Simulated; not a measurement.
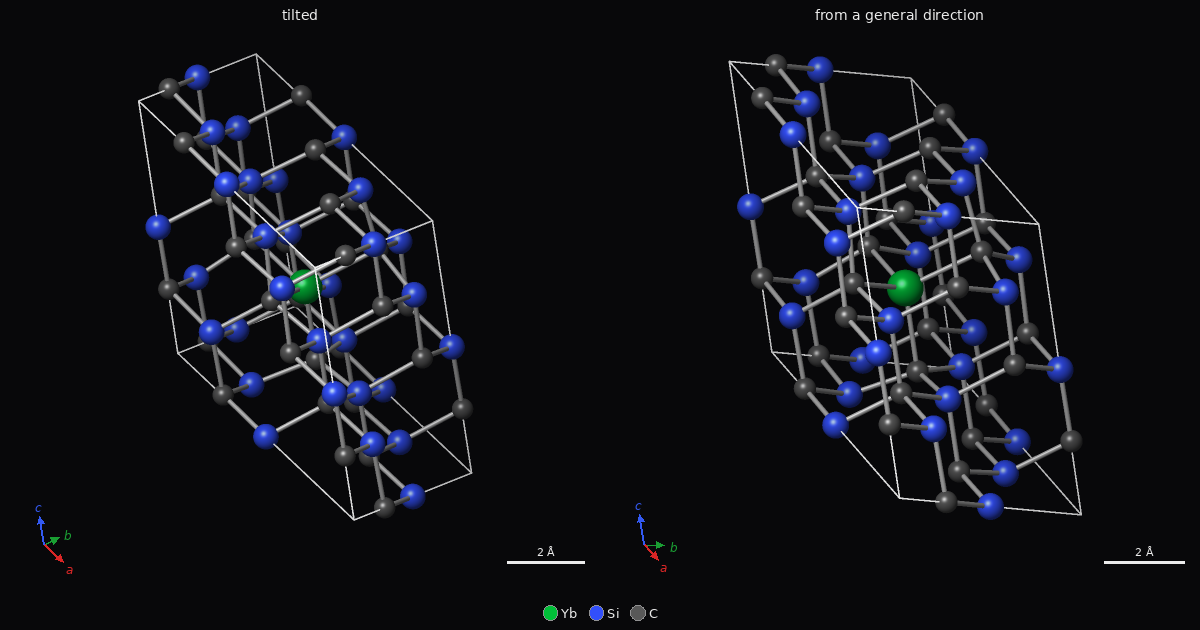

We look at a ball-and-stick model of the crystal slightly off an axis and from a general direction. One supercell is framed, with atoms on its boundary repeated. The host is SiC, in a cell of 32 sites, and the cell carries a charge of -1.

Name the defect and give its surroundings.

Ytterbium on a silicon site (a substitutional impurity). It is bonded to four C in a tetrahedral arrangement at about 2.2 Å.

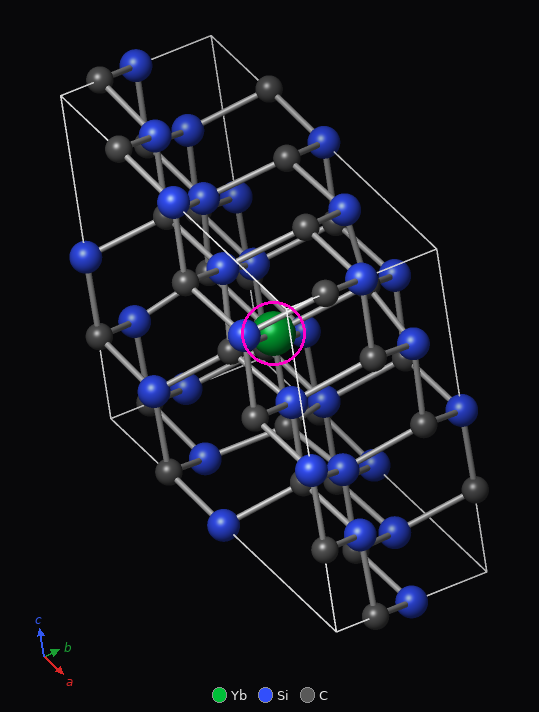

The same cell with a ring at the defect's site.

The atoms were relaxed in the host's cell with the program, DFT PBE+U, scalar-relativistic, plane waves, PAW.

The PBE+U relaxation behind this (32 atoms in its input) took 1.9 min (wall time) on 8 threads of Arm Neoverse V2, with a peak memory of 2 GiB. The machine was shared, and the program was a development build.
